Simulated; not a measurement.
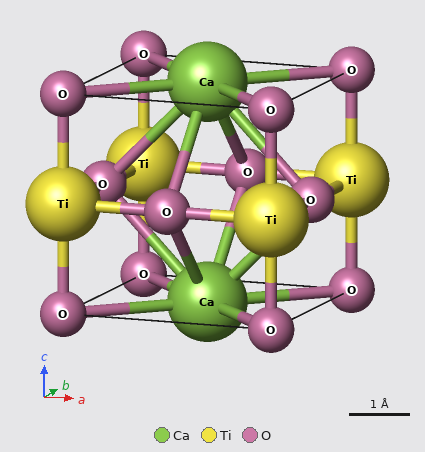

Solid CaTiO₃ (set up in Cmmm) (coarse preliminary run), before the relaxation. A ball-and-stick model of the cell of the calculation, seen slightly off an axis.

The calculation used an electronic-structure code, DFT PBE, scalar-relativistic, plane waves, PAW.

Input file:
```yaml
crystal:
  lattice:
    - [2.651, -2.683, 0.0]
    - [2.651, 2.683, 0.0]
    - [0.0, 0.0, 3.777]
  atoms:
    - { symbol: Ca, position: [0.5, 0.5, 0.0] }
    - { symbol: Ti, position: [0.0, 0.0, 0.5] }
    - { symbol: O, position: [0.0, 0.0, 0.0] }
    - { symbol: O, position: [0.0, 0.5, 0.5] }
    - { symbol: O, position: [0.5, 0.0, 0.5] }
basis:
  ecutwfc: 420
kpoints:
  mp_grid: { grid: [6, 6, 6] }
hamiltonian:
  xc: pbe
scf:
  occupations: { method: gaussian, width: 0.1 }
output:
  forces: true
  stress: true
  eigenvalues: true
relax:
  adjacent_minimum: "off"
  f_tol: 0.05
  max_steps: 80
  cell: { stress_tol: 0.5 }
```

### What does the optimiser find from here?

No atom moves by more than 0.005 Å relative to the cell. Cell: a = b 3.772 → 3.882 Å (+2.9 %), c 3.777 → 3.882 Å (+2.8 %), γ 90.7° → 90.0°. Volume +8.9 %. Some distances before and after: Ca1–Ti2 3.255 → 3.361 Å, Ca1–O3 2.651 → 2.745 Å, Ca1–Ti2 (another image) 3.281 → 3.362 Å, Ca1–O4 2.669 → 2.745 Å. The space group (tolerance 0.01 Å) goes from Cmmm (No. 65) to Pm-3m (No. 221). After 4 accepted moves (6 points after the start) the energy has fallen by 0.252 eV per cell of the calculation. All forces vanish by symmetry, so only the cell relaxes. Pressure: 18.02 GPa at the start and 0.08 GPa at the end. At 2 points the geometry stayed and the basis and grid were re-selected for the new cell (energy shift of 28.0 meV per cell of the calculation at most each time). The run took roughly 16 core-seconds on a shared host.

The end point in the same view:

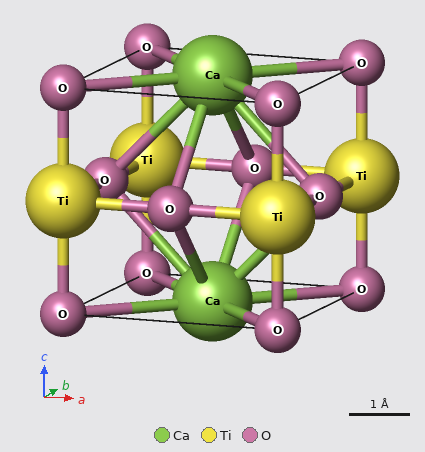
